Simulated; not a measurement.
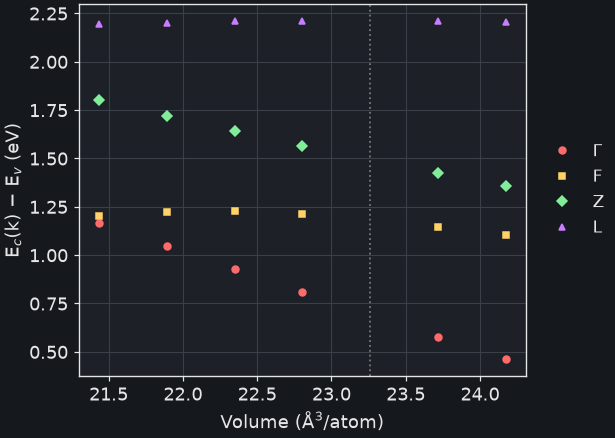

Lowest conduction level at each named k point, counted from the valence-band top at Γ. In reduced coordinates of the cell that was run, F is (0.5, 0.5, 0), Z is (0.5, 0.5, 0.5) and L is (0.5, 0, 0). One run is left out (dotted line).

System: AlGaAs2, space group R3m (No. 160), 4 atoms in the primitive cell. The cell is scaled at fixed shape and fractional positions. At 22.80 Å³/atom, a = 4.011 Å, c = 19.638 Å (hexagonal axes). Method: PBEsol, built-in PAW, no spin polarisation, no spin-orbit coupling, 8×8×8 k mesh, 420 eV cutoff, Fermi-Dirac smearing of 0.05 eV.

| volume | Γ (eV) | F (eV) | Z (eV) | L (eV) |
| --- | --- | --- | --- | --- |
| 21.44 Å³/atom | 1.16 | 1.20 | 1.80 | 2.19 |
| 21.89 Å³/atom | 1.05 | 1.22 | 1.72 | 2.20 |
| 22.35 Å³/atom | 0.93 | 1.23 | 1.64 | 2.21 |
| 22.80 Å³/atom | 0.81 | 1.21 | 1.57 | 2.21 |
| 23.72 Å³/atom | 0.58 | 1.15 | 1.42 | 2.21 |
| 24.17 Å³/atom | 0.46 | 1.10 | 1.36 | 2.21 |

**Fill in the row for 23.26 Å³/atom.**

Fits through the other points against the logarithm of the volume give 0.69 eV at Γ (a straight line), 1.19 eV at F (a parabola), 1.50 eV at Z (a straight line) and 2.21 eV at L (a straight line). The run itself gives 0.69, 1.18, 1.49 and 2.21 eV, within 0.01 eV of the estimates.

**What are the deformation potentials dE/d ln V?**

Straight lines against ln V have slopes of −5.9 eV at Γ, −3.7 eV at Z and +0.1 eV at L. No slope is given for F, where the curve bends too much.

Spin-orbit coupling is left out, which matters for As. The PAW data sets were made with another functional. LDA, GGA and most meta-GGA functionals understate gaps. The cell comes from a database of computed structures, and whether it is the stable form of this composition wasn't checked.

Wall times with 4 atoms in the input: PBEsol single point (6 runs), 13 to 21 s each on one thread of Intel Xeon at 2.3 GHz; PBEsol band structure, 22 s on 2 threads of Arm Neoverse V2. Launch command of the longest: `dft run input.yaml --threads 2 --pin off --max-ram 5632MiB --backend cpu --events-out ev --progress --plain --runs-dir out`. The times give a sense of scale, and aren't a controlled comparison. The hosts were shared with other jobs. The program was a development build.
